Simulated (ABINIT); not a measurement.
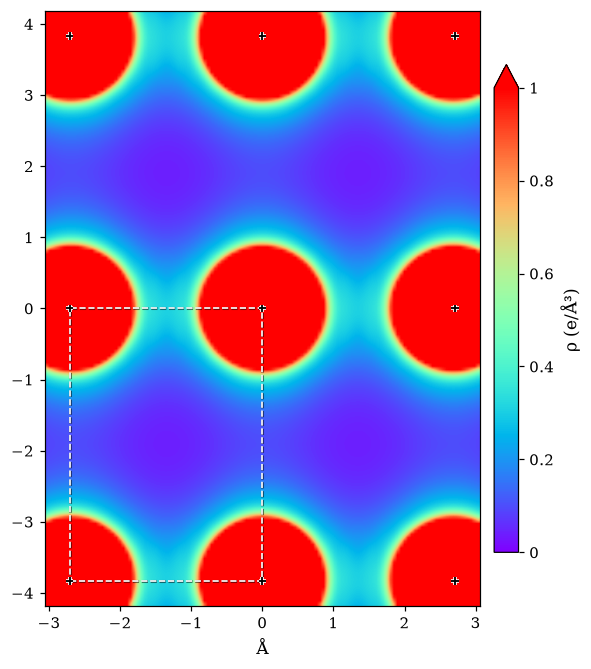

The valence electron density on a plane through atoms (crosses mark nuclei in the plane).

Theory: ABINIT 10.8.3, Kohn-Sham DFT of a periodic cell, PBE, JTH PAW PBE v2.0.

Candidates:
A. PtS2, a = 3.61 Å, b = 3.61 Å, c = 5.04 Å, α = 90.00°, β = 90.00°, γ = 120.00°. Space group P-3m1; not relaxed (largest force 0.8 eV/Å); computed pressure about 5 GPa in this cell.
B. Ge, a = 2.71 Å, b = 2.71 Å, c = 2.71 Å, α = 90.00°, β = 90.00°, γ = 90.00°. Space group Pm-3m; a generated structure, not necessarily the stable one.
C. SiO2, a = 5.06 Å, b = 5.06 Å, c = 5.54 Å, α = 90.00°, β = 90.00°, γ = 120.00°. Space group P6₄22; a cell that goes back to a database of computed crystals (as listed there, or changed since), not necessarily the ambient phase; computed pressure about 3 GPa in this cell.

Which system is this?

Answer. Candidate B: Ge on the (110) plane of the conventional cell, which holds Ge. Ge–Ge (2.71 Å): ρ at the midpoint is about 0.31 e/Å³.

Cost: 3 timed runs behind this (PBE single point) took 11 to 69 s of wall time each, on 1 to 4 threads or MPI ranks of Arm Neoverse V1 or Arm Neoverse V2. Launch command of the longest: `abinit run.abi > log 2>&1`. The hosts were shared, so the times are rough.
